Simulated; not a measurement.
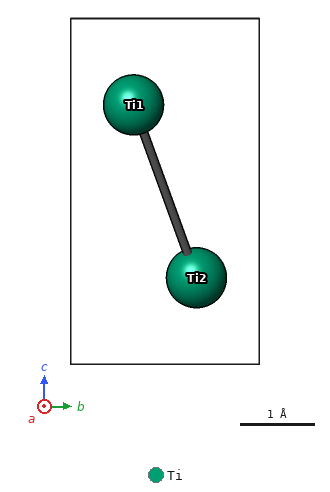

The structure as given in the input (ball-and-stick view of the cell of the calculation, along the a axis; atoms are numbered from 1 in the order of the input).

## Ti: one change and its effect

System: Ti (2 atoms in the cell).
Method of the first run: Kohn-Sham DFT of a periodic cell, PBEsol, built-in PAW, no spin polarisation.

The structure derives from an entry of the Crystallography Open Database. Text and figures count atoms from 1; the logs count them from 0 in places.

Input, the first run:
```yaml
crystal:
  lattice:
    - [2.95, 0.0, 0.0]
    - [-1.475, 2.5547749412, 0.0]
    - [0.0, 0.0, 4.68]
  atoms:
    - { symbol: Ti, position: [0.6666666667, 0.3333333333, 0.75] }
    - { symbol: Ti, position: [0.3333333333, 0.6666666667, 0.25] }
hamiltonian:
  xc: pbesol
  pseudopotentials: { kind: paw }
kpoints:
  mp_grid: { grid: [10, 10, 6] }
scf:
  occupations: { method: fermi_dirac, width: 0.05 }
output:
  forces: true
  stress: true
  eigenvalues: true
relax:
  f_tol: 0.01
  max_steps: 40
  cell: { stress_tol: 0.05 }
```

Command:
```bash
dft run input.yaml --threads 2 --pin off --max-ram 5632MiB --backend cpu --events-out ev --progress --plain --runs-dir out
```

Hardware: 2 threads of Arm Neoverse V2, 24 GiB of memory available, shared host.

Output, shortened to warnings, some set-up lines, iterations and results (the first run):
```
Basis set: ecut = 420 eV, 687 PW (Γ), exchange–correlation on 40×40×64 points (8 copies of the dense FFT grid, shifted against one another)
Symmetry: 24 space group operations
k-points: 56 of 600
Initial density: superposition of atomic densities (neutral atoms: chi_scale 0, normalization atom), corrected by the library's trained network
[...]
SCF iter   1: F=—  HF=-4947.771867 eV  |F-HF|=—  |Δ(HF+E_count)|=         —  Δρ=8.30e-3  dr2=1.87e-2  ethr=1.77e-3  ⟨swp⟩=4.1  Hψ=3664  notcnv=0
SCF iter   2: F=—  HF=-4947.766575 eV  |F-HF|=—  |Δ(HF+E_count)|=   5.29e-3  Δρ=3.65e-3  dr2=3.77e-3  ethr=7.78e-5  ⟨swp⟩=2.2  Hψ=1608  notcnv=0
SCF iter   3: F=—  HF=-4947.765558 eV  |F-HF|=—  |Δ(HF+E_count)|=   1.02e-3  Δρ=3.25e-4  dr2=1.17e-5  ethr=1.57e-5  ⟨swp⟩=2.9  Hψ=1719  notcnv=0
SCF iter   4: F=—  HF=-4947.765553 eV  |F-HF|=—  |Δ(HF+E_count)|=   5.02e-6  Δρ=3.90e-5  dr2=1.56e-7  ethr=4.86e-8  ⟨swp⟩=2.0  Hψ=1500  notcnv=0
SCF iter   5: F=-4947.765553 eV  HF=-4947.765553 eV  |F-HF|=1.89e-8  |Δ(HF+E_count)|=   2.54e-7  Δρ=9.05e-6  dr2=2.28e-8  ethr=6.52e-10  ⟨swp⟩=2.3  Hψ=1554  notcnv=0
[... 55 lines ...]
SCF iter   4: F=-4947.799448 eV  HF=-4947.799448 eV  |F-HF|=9.09e-13  |Δ(HF+E_count)|=    0.00e0  Δρ=6.22e-8  dr2=4.78e-13  ethr=1.00e-12  ⟨swp⟩=1.0  Hψ=896  notcnv=0
SCF iter   5: F=-4947.799448 eV  HF=-4947.799448 eV  |F-HF|=0.00e0  |Δ(HF+E_count)|=  9.09e-13  Δρ=1.09e-8  dr2=1.24e-14  ethr=1.00e-12  ⟨swp⟩=1.0  Hψ=896  notcnv=0
SCF iter   6: F=-4947.799448 eV  HF=-4947.799448 eV  |F-HF|=9.09e-13  |Δ(HF+E_count)|=    0.00e0  Δρ=5.23e-9  dr2=3.54e-15  ethr=1.00e-12  ⟨swp⟩=2.0  Hψ=2289  notcnv=0
SCF 8 converged in 6 iterations: F = -4947.799448 eV  dr2 = 3.54e-15
relax step   8: F+E_penalty+E_count = -4947.79944812 eV  Δ(F+E_penalty+E_count) = -3.480e-7 eV  max|allowed force component| = 5.644e-16 eV/Å  Δτ_max = 0.0000 Å  P = -0.000 …
basis re-selected at this cell: Δ(F+E_penalty+E_count) = -3.480e-7 eV, ΔP = -0.000 GPa vs the last step (what re-selecting the basis moved, of the pressure what is left beyond the Pulay correction that the steps carried, after the strain that the cell walked since its last selection, with what the …
SCF converged after 6 iterations
Free energy (F): -4947.799448 eV
Harris-Foulkes:  -4947.799448 eV  (|F-HF|=9.09e-13)
Internal energy: -4947.780348 eV  (E = F + TS)
E sigma→0 (E₀):  -4947.789898 eV
Entropy (-TS):   -0.019100 eV (-9.550 meV/atom)
Fermi energy:    13.847566 eV
--- Per-component energies (eV) ---
  E_band       = -300.172251
  E_kinetic    = 546.122626
  E_local      = -1585.185513  (includes V_loc(G=0)·N_el)
  E_nonlocal   = 18.788471
  E_hartree    = 652.499469
  E_xc         = -193.878594
  E_vxc        = -243.645705  (∫ρ·V_xc dr)
  E_paw        = -2045.121377  (= ΣΔE_a)
  E_vpaw       = -341.251282  (= ΣTr[D̂ρ^β])
  E_aug_tail   = 0.000211  (compensation charges beyond the density's cutoff)
  E_ewald      = -2341.284411
  E_core_change = 0.278769  (= ΣΔE_core)
  E_smearing   = -0.019100  (= −TS)
  E_closure    = 0.000000  (closes the sum)
  Σ components = -4947.799448   (vs F -4947.799448, Δ=0.00e0)
--- Forces (eV/Å), atoms counted from 1 ---
  atom   1  Ti    -0.00000000     0.00000000     0.00000000
  atom   2  Ti     0.00000000    -0.00000000    -0.00000000
  max |Σ_I F_I| component: 1.11e-16 eV/Å
--- Stress (GPa, compression-positive) ---
        0.000403       0.000000       0.000000
        0.000000       0.000403       0.000000
        0.000000       0.000000      -0.001675
  P = ⅓ Tr σ = -0.0003 GPa (-0.003 kbar)
--- Relaxed structure (6 steps of the walk, 5 accepted, 2 SCFs on fresh bases) ---
  F+E_penalty+E_count = -4947.79944812 eV   max|allowed force component| = 5.644e-16 eV/Å   (the final SCF, on the basis selected at the relaxed cell)
  cell:  # Å, volume = 33.4536 Å³
    - [2.9042995416809076, -6.902650257178617e-34, -2.0211681798797518e-34]
    - [-1.4521497708404538, 2.515197183295168, -1.7463471198464033e-18]
    - [-3.2064634175494123e-34, -3.1990702543448772e-18, 4.579613086846685]
  atoms:
    - { symbol: Ti, position: [0.6666666666666666, 0.3333333333333333, 0.7500000000000001] }
    - { symbol: Ti, position: [0.3333333333333333, 0.6666666666666666, 0.25] }
```

The second run used a changed input.

The two runs side by side:

| quantity | the first run | the second run |
| --- | --- | --- |
| outcome | converged | converged |
| free energy per atom (eV) | −2473.8997 | −2474.5395 |
| energy per atom, smearing taken to zero (eV) | −2473.8949 | −2474.5350 |
| gap on the mesh (eV) | 0.00 | 0.00 |
| pressure (GPa) | 0.00 | 0.00 |
| volume per atom (Å³) | 16.73 | 15.88 |
| largest force (eV/Å) | 0.000 | 0.000 |
| SCF iterations | 49 | 50 |
| irreducible k-points | 56 | 56 |
| wall time (shared host) | 8.2 s | 8.2 s |

What was changed in the input?

The change (lines with − go, lines with + come):
```diff
+  dispersion: d3bj
```

The total energies belong to different models, so their difference says nothing on which is more stable or more accurate. The volume per atom goes from 16.73 to 15.88 Å³. The SCF takes 50 iterations over all geometry steps against 49.

Output, shortened to warnings, some set-up lines, iterations and results (the second run):
```
Basis set: ecut = 420 eV, 687 PW (Γ), exchange–correlation on 40×40×64 points (8 copies of the dense FFT grid, shifted against one another)
Symmetry: 24 space group operations
k-points: 56 of 600
Initial density: superposition of atomic densities (neutral atoms: chi_scale 0, normalization atom), corrected by the library's trained network
[...]
SCF iter   1: F=—  HF=-4948.953375 eV  |F-HF|=—  |Δ(HF+E_count)|=         —  Δρ=8.30e-3  dr2=1.87e-2  ethr=1.77e-3  ⟨swp⟩=4.1  Hψ=3664  notcnv=0
SCF iter   2: F=—  HF=-4948.948083 eV  |F-HF|=—  |Δ(HF+E_count)|=   5.29e-3  Δρ=3.65e-3  dr2=3.77e-3  ethr=7.78e-5  ⟨swp⟩=2.2  Hψ=1608  notcnv=0
SCF iter   3: F=—  HF=-4948.947066 eV  |F-HF|=—  |Δ(HF+E_count)|=   1.02e-3  Δρ=3.25e-4  dr2=1.17e-5  ethr=1.57e-5  ⟨swp⟩=2.9  Hψ=1719  notcnv=0
SCF iter   4: F=—  HF=-4948.947061 eV  |F-HF|=—  |Δ(HF+E_count)|=   5.02e-6  Δρ=3.90e-5  dr2=1.56e-7  ethr=4.86e-8  ⟨swp⟩=2.0  Hψ=1500  notcnv=0
SCF iter   5: F=-4948.947062 eV  HF=-4948.947062 eV  |F-HF|=1.89e-8  |Δ(HF+E_count)|=   2.54e-7  Δρ=9.05e-6  dr2=2.28e-8  ethr=6.52e-10  ⟨swp⟩=2.3  Hψ=1554  notcnv=0
[... 56 lines ...]
SCF iter   5: F=-4949.078986 eV  HF=-4949.078986 eV  |F-HF|=0.00e0  |Δ(HF+E_count)|=    0.00e0  Δρ=3.75e-8  dr2=2.27e-13  ethr=1.00e-12  ⟨swp⟩=1.0  Hψ=896  notcnv=0
SCF iter   6: F=-4949.078986 eV  HF=-4949.078986 eV  |F-HF|=1.82e-12  |Δ(HF+E_count)|=  1.82e-12  Δρ=3.94e-9  dr2=3.43e-15  ethr=1.00e-12  ⟨swp⟩=1.0  Hψ=896  notcnv=0
SCF iter   7: F=-4949.078986 eV  HF=-4949.078986 eV  |F-HF|=0.00e0  |Δ(HF+E_count)|=  1.82e-12  Δρ=5.83e-10  dr2=4.06e-17  ethr=1.00e-12  ⟨swp⟩=2.0  Hψ=2378  notcnv=0
SCF 8 converged in 7 iterations: F = -4949.078986 eV  dr2 = 4.06e-17
relax step   8: F+E_penalty+E_count = -4949.07898595 eV  Δ(F+E_penalty+E_count) = -2.862e-7 eV  max|allowed force component| = 7.216e-16 eV/Å  Δτ_max = 0.0000 Å  P = +0.001 …
basis re-selected at this cell: Δ(F+E_penalty+E_count) = -2.862e-7 eV, ΔP = -0.000 GPa vs the last step (what re-selecting the basis moved, of the pressure what is left beyond the Pulay correction that the steps carried, after the strain that the cell walked since its last selection, with what the …
SCF converged after 7 iterations
Free energy (F): -4949.078986 eV
Harris-Foulkes:  -4949.078986 eV  (|F-HF|=0.00e0)
Internal energy: -4949.061099 eV  (E = F + TS)
E sigma→0 (E₀):  -4949.070043 eV
Entropy (-TS):   -0.017887 eV (-8.943 meV/atom)
Fermi energy:    14.709265 eV
--- Per-component energies (eV) ---
  E_band       = -278.345134
  E_kinetic    = 549.141893
  E_local      = -1528.034567  (includes V_loc(G=0)·N_el)
  E_nonlocal   = 19.112352
  E_hartree    = 634.238799
  E_xc         = -194.856845
  E_vxc        = -244.954688  (∫ρ·V_xc dr)
  E_paw        = -2045.629486  (= ΣΔE_a)
  E_vpaw       = -342.087957  (= ΣTr[D̂ρ^β])
  E_aug_tail   = 0.000236  (compensation charges beyond the density's cutoff)
  E_ewald      = -2381.998879
  E_disp       = -1.313370  (pairwise vdW)
  E_core_change = 0.278769  (= ΣΔE_core)
  E_smearing   = -0.017887  (= −TS)
  E_closure    = 0.000000  (closes the sum)
  Σ components = -4949.078986   (vs F -4949.078986, Δ=0.00e0)
--- Forces (eV/Å), atoms counted from 1 ---
  atom   1  Ti     0.00000000    -0.00000000     0.00000000
  atom   2  Ti     0.00000000     0.00000000    -0.00000000
  max |Σ_I F_I| component: 1.11e-16 eV/Å
--- Stress (GPa, compression-positive) ---
        0.001275       0.000000       0.000000
        0.000000       0.001275       0.000000
        0.000000       0.000000      -0.000016
  P = ⅓ Tr σ = 0.0008 GPa (0.008 kbar)
--- Relaxed structure (6 steps of the walk, 6 accepted, 2 SCFs on fresh bases) ---
  F+E_penalty+E_count = -4949.07898595 eV   max|allowed force component| = 7.216e-16 eV/Å   (the final SCF, on the basis selected at the relaxed cell)
  cell:  # Å, volume = 31.7680 Å³
    - [2.85390230545078, -4.511536115803017e-37, 7.218457785284827e-35]
    - [-1.42695115272539, 2.4715518964393524, -3.3194915554939456e-18]
    - [1.1451655062676472e-34, -6.080856763266907e-18, 4.503824360685753]
  atoms:
    - { symbol: Ti, position: [0.6666666666666666, 0.3333333333333333, 0.7499999999999999] }
[...]
```
